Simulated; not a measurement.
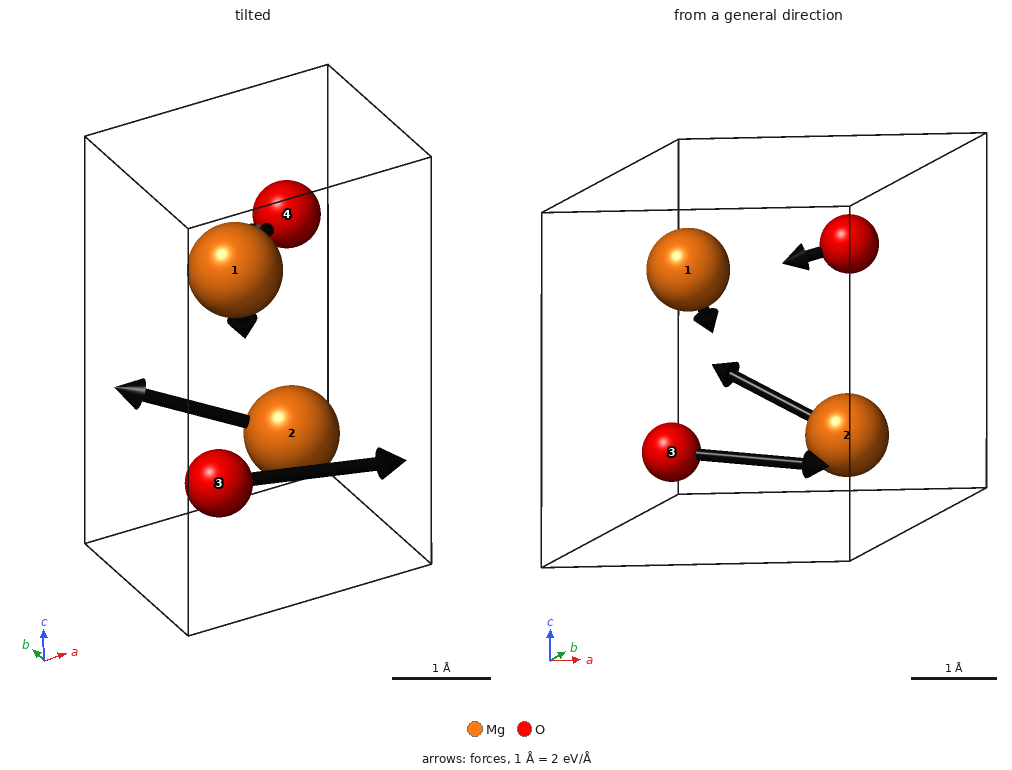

Crystal structure, spheres-only style, seen slightly off an axis and from a general direction. Thin lines show the cell (the run's own, in a reduced setting), with boundary atoms drawn in all their periodic places. The arrows are the computed forces on the atoms.

System: MgO. The calculation used DFT PBE, scalar-relativistic, plane waves, PAW, with a 420 eV plane-wave basis, k-points about 0.24 Å⁻¹ apart, Gaussian smearing of 0.02 eV, no spin polarisation.

Q: Would an optimiser stop at this geometry?

A: No. The atoms still feel forces of up to about 3.4 eV/Å, far above a usual threshold of 0.01 to 0.03 eV/Å.

The structure was taken from a structure listed in the Materials Project. The cell was then strained or its atoms displaced on purpose. It went into a calculation with the program.

Cost: the PBE single point behind this (4 atoms in its input) took 47 s of wall time on one thread (processor not recorded). The program was a development build.
